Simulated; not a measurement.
System: Ir, space group Fm-3m (No. 225).

The given structure:
```yaml
crystal:
  lattice:
    - [-3.87066, 3.87066, 0.00000]
    - [-3.87066, 0.00000, 3.87066]
    - [0.00000, 3.87066, 3.87066]
  atoms:
    - { symbol: Ir, position: [0.00000, 0.00000, 0.00000] }
    - { symbol: Ir, position: [0.50000, 0.00000, 0.00000] }
    - { symbol: Ir, position: [0.00000, 0.50000, 0.00000] }
    - { symbol: Ir, position: [0.00000, 0.00000, 0.50000] }
    - { symbol: Ir, position: [0.50000, 0.50000, 0.00000] }
    - { symbol: Ir, position: [0.50000, 0.00000, 0.50000] }
    - { symbol: Ir, position: [0.00000, 0.50000, 0.50000] }
    - { symbol: Ir, position: [0.50000, 0.50000, 0.50000] }
```

Computed with an electronic-structure code: one atom of a crystal moved along a line, all else fixed, by plane-wave density functional theory with PAW datasets, free energies less that of the undisturbed cell; scalar-relativistic. Level: PBE, no spin polarisation.

- wave cutoff: 420 eV
- k mesh: 14×14×14
- occupations: Gaussian
- smearing width: 0.15 eV
- k shift: (0, 0, 0) (mesh steps)
- start: relaxed
- moved atom: 1
- direction: (0, 1, 0) (Cartesian unit vector)

What does the calculation give for the energy change and force along the direction (sum over moved atoms) against displacement? The displacement takes the values −0.30, −0.18, 0.00, 0.24 Å.

The energy rises on both sides of the starting structure, which is therefore a minimum along this path. The energy change is 0.6297 eV/cell at displacement −0.30 Å and 0.3976 eV/cell at 0.24 Å; the lowest computed point is at displacement 0.00 Å (0.0000 eV/cell). The force along the direction (sum over moved atoms) falls from 4.36 eV/Å at displacement −0.30 Å to −3.39 eV/Å at 0.24 Å, and changes sign near 0.00 Å.

```json
{"displacement (Å)": "-0.30", "energy change (eV/cell)": "0.6297", "force along the direction (sum over moved atoms) (eV/Å)": "4.36"}
{"displacement (Å)": "-0.18", "energy change (eV/cell)": "0.2212", "force along the direction (sum over moved atoms) (eV/Å)": "2.49"}
{"displacement (Å)": "0.00", "energy change (eV/cell)": "0.0000", "force along the direction (sum over moved atoms) (eV/Å)": "0.00"}
{"displacement (Å)": "0.24", "energy change (eV/cell)": "0.3976", "force along the direction (sum over moved atoms) (eV/Å)": "-3.39"}
```

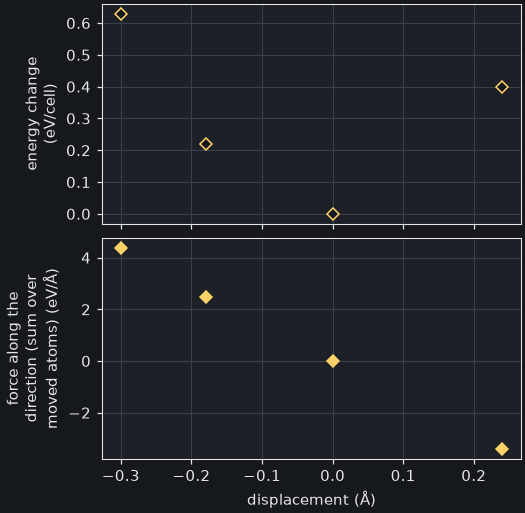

Time and hardware: 4 of the runs behind this (PBE single point; inputs of 8 atoms) needed 34 s to 2.1 min of wall time each, on one thread of Intel Xeon Platinum 8259CL (Skylake/Cascade Lake). Launch command: `dft run input.yaml --threads 1 --pin off --max-ram 2560MiB --backend cpu --events-out ev --progress --plain --runs-dir out`. The hosts were shared, so the times are rough. The program was a development build.
